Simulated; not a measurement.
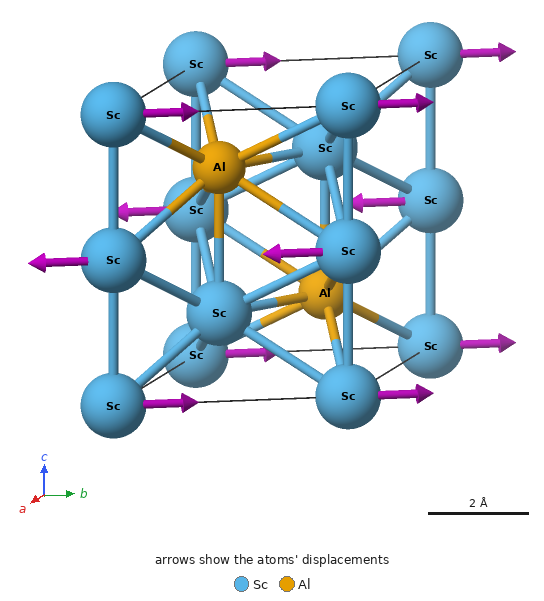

One vibrational mode of solid Sc₂Al at the zone centre. The purple arrows give the relative displacements of the atoms. Style: ball-and-stick. Shown: the cell of the calculation, slightly off an axis.

All numbers below come from DFT LDA, scalar-relativistic, plane waves, PAW.

Input
```yaml
crystal:
  lattice:
    - [4.7952771199, 0.0, 0.0]
    - [-2.3976385599, 4.152831804, 0.0]
    - [0.0, 0.0, 6.0131978033]
  atoms:
    - { symbol: Sc, position: [0.0, 0.0, 0.0] }
    - { symbol: Sc, position: [0.0, 0.0, 0.5] }
    - { symbol: Sc, position: [0.3333333333, 0.6666666667, 0.75] }
    - { symbol: Sc, position: [0.6666666667, 0.3333333333, 0.25] }
    - { symbol: Al, position: [0.3333333333, 0.6666666667, 0.25] }
    - { symbol: Al, position: [0.6666666667, 0.3333333333, 0.75] }
basis:
  ecutwfc: 420
kpoints:
  mp_grid: { grid: [12, 12, 6] }
hamiltonian:
  xc: lda
scf:
  occupations: { method: fermi_dirac, width: 0.15 }
output:
  eigenvalues: true
phonons:
  method: dfpt
  eigenvectors: true
```

Run as
```bash
dft run input.yaml --threads 2 --pin off --max-ram 7168MiB --backend cpu --events-out ev --progress --plain --runs-dir out
```

The frequencies depend somewhat on the k-mesh and the smearing.

Q: Give the symmetry, activity and frequency of this mode.

A: This is the E₂u mode (doubly degenerate; one member of the set is drawn) at 5.04 THz, optical level 3 of 10, counted from below, silent by symmetry (neither infrared- nor Raman-active). The Sc (2d) and Al atoms stay at rest; atoms of one kind move against one another, with no net shift of their sublattice.

Timing: the LDA phonon run behind this needed 7.6 min of wall time on 2 threads of Intel Xeon Platinum 8259CL (Skylake/Cascade Lake), with a peak memory of 3.5 GiB. The host was shared, so the time is rough. The program was a development build.
